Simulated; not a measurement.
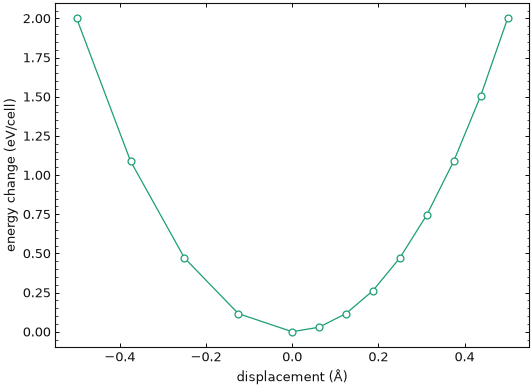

Plotted: energy change against displacement for SnO, space group Pmn2_1 (No. 31).

Starting cell:
```
CELL_PARAMETERS angstrom
3.31561 0.00000 0.00000
0.00000 5.70499 0.00000
0.00000 0.00000 3.89416
ATOMIC_POSITIONS crystal
Sn 0.00000 0.23379 0.52617
Sn 0.50000 0.76621 0.02617
O 0.00000 0.88536 0.72383
O 0.50000 0.11464 0.22383
```

Method: all atoms of one element of a crystal moved along a line, all else fixed, by plane-wave density functional theory with PAW datasets, free energies less that of the undisturbed cell, pressure positive in compression; scalar-relativistic. Level: PBEsol, no spin polarisation.

- wave cutoff: 420 eV
- k mesh: 8×6×8
- occupations: Gaussian
- smearing width: 0.05 eV
- k shift: (0, 0, 0) (mesh steps)
- start: relaxed
- moved element: O
- direction: (0.7071, −0.7071, 0) (Cartesian unit vector)

The points at displacement −0.375, −0.125, 0.25 and 0.5 follow from computed ones by symmetry.

From this curve and the settings, what does the calculation give for the force along the direction (sum over moved atoms), pressure and gap on the k mesh at the same points?

The force along the direction (sum over moved atoms) falls from 8.5 eV/Å at displacement −0.5000 Å to −8.5 eV/Å at 0.5000 Å, and changes sign near 0.00 Å. The pressure goes from 12.4 GPa at displacement −0.5000 Å to 12.4 GPa at 0.5000 Å, not monotonically, with a low of 0.0 GPa at 0.0000 Å. The gap on the k mesh stays open and runs from 0.526 eV at displacement −0.5000 Å to 0.526 eV at 0.5000 Å, with its largest value, 1.240 eV, at 0.0000 Å.

| displacement (Å) | force along the direction (sum over moved atoms) (eV/Å) | pressure (GPa) | gap on the k mesh (eV) |
| --- | --- | --- | --- |
| −0.5000 | 8.5 | 12.4 | 0.526 |
| −0.3750 | 6.1 | 6.9 | 0.855 |
| −0.2500 | 3.9 | 3.0 | 1.099 |
| −0.1250 | 1.9 | 0.7 | 1.202 |
| 0.0000 | 0.0 | 0.0 | 1.240 |
| 0.0625 | −0.9 | 0.2 | 1.230 |
| 0.1250 | −1.9 | 0.7 | 1.202 |
| 0.1875 | −2.8 | 1.7 | 1.157 |
| 0.2500 | −3.9 | 3.0 | 1.099 |
| 0.3125 | −4.9 | 4.7 | 1.021 |
| 0.3750 | −6.1 | 6.9 | 0.855 |
| 0.4375 | −7.3 | 9.4 | 0.688 |
| 0.5000 | −8.5 | 12.4 | 0.526 |

Cost: 9 of the runs behind this (PBEsol single point; inputs of 4 atoms) took 11 to 27 s of wall time each (median 22 s), on one thread (processor not recorded). The program was a development build.
